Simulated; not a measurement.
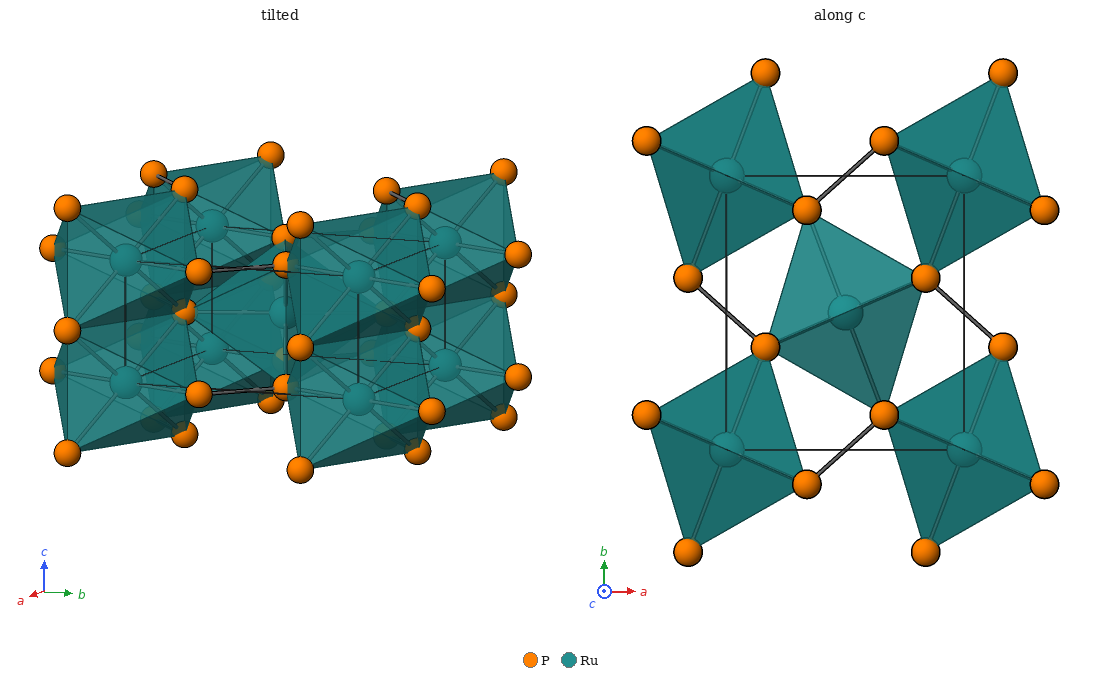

The image is a polyhedral drawing of a crystal, viewed slightly off an axis and along the c axis. The parallelepiped is the conventional unit cell. Some neighbours outside the box are added.

P₂Ru, space group Pnnm (No. 58), a = 5.117 Å, b = 5.902 Å, c = 2.896 Å, α = 90.00°, β = 90.00°, γ = 90.00°. The model was built from a structure listed in the Materials Project. Earlier steps of the study, as a rule a relaxation of our own, may have changed the cell and positions, so they can lie some per cent off the listed ones. A calculation with the program used it as input.

This one geometry was computed with an electronic-structure code (DFT, plane waves, PAW) at six levels of theory: r2SCAN, PBE, dielectric-dependent PBE0 (fraction 1/eps_inf of PBE), HSE06, PBE with spin-orbit coupling and r2SCAN0. It was relaxed beforehand with r2SCAN.

**Which level gives the highest pressure at this volume, and what does that say about its equilibrium volume?**

Highest: PBE (2.0 GPa) and PBE with spin-orbit coupling (2.0 GPa), which points to the largest equilibrium volume. Lowest, with the smallest volume: r2SCAN0 (-5.4 GPa). Levels within 0.5 GPa of each other can't be told apart.

**How does the band gap change with the level of theory?**

PBE with spin-orbit coupling: a gap of 0.49 eV, indirect; PBE: a gap of 0.50 eV, indirect; r2SCAN: a gap of 0.62 eV, indirect; dielectric-dependent PBE0 (fraction 1/eps_inf of PBE): a gap of 0.71 eV, indirect; HSE06: a gap of 1.06 eV, indirect; r2SCAN0: a gap of 1.83 eV, indirect.

**Collect the results in a table.**

| level | cutoff (eV) | k-mesh of the run's cell | gap (eV) | pressure (GPa) |
| --- | --- | --- | --- | --- |
| r2SCAN | 500 | 6×4×8 | 0.62 | 0.0 |
| PBE | 420 | 6×4×8 | 0.50 | 2.0 |
| dielectric-dependent PBE0 (fraction 1/eps_inf of PBE) | 420 | 4×4×6 | 0.71 | 0.7 |
| HSE06 | 420 | 4×4×6 | 1.06 | -4.2 |
| PBE with spin-orbit coupling | 420 | 6×4×8 | 0.49 | 2.0 |
| r2SCAN0 | 500 | 4×4×6 | 1.83 | -5.4 |

Gaps are taken on the k-mesh, the band path or extra points of each run.

Run times: 6 timed runs behind this (inputs of 6 atoms) needed 5.1 s to 3 min of wall time each (median 78 s), on 4 threads of Arm Neoverse V1. For example: PBE band structure, 5.1 s; r2SCAN single point, 8.7 s; HSE06 single point, 2.1 min; r2SCAN0 single point, 3 min. Launch command: `dft run input.yaml --threads 4 --pin off --max-ram 5529MiB --backend cpu --events-out ev --progress --plain --runs-dir out`. This isn't a like-for-like benchmark. The hosts were shared, and the program was a development build.
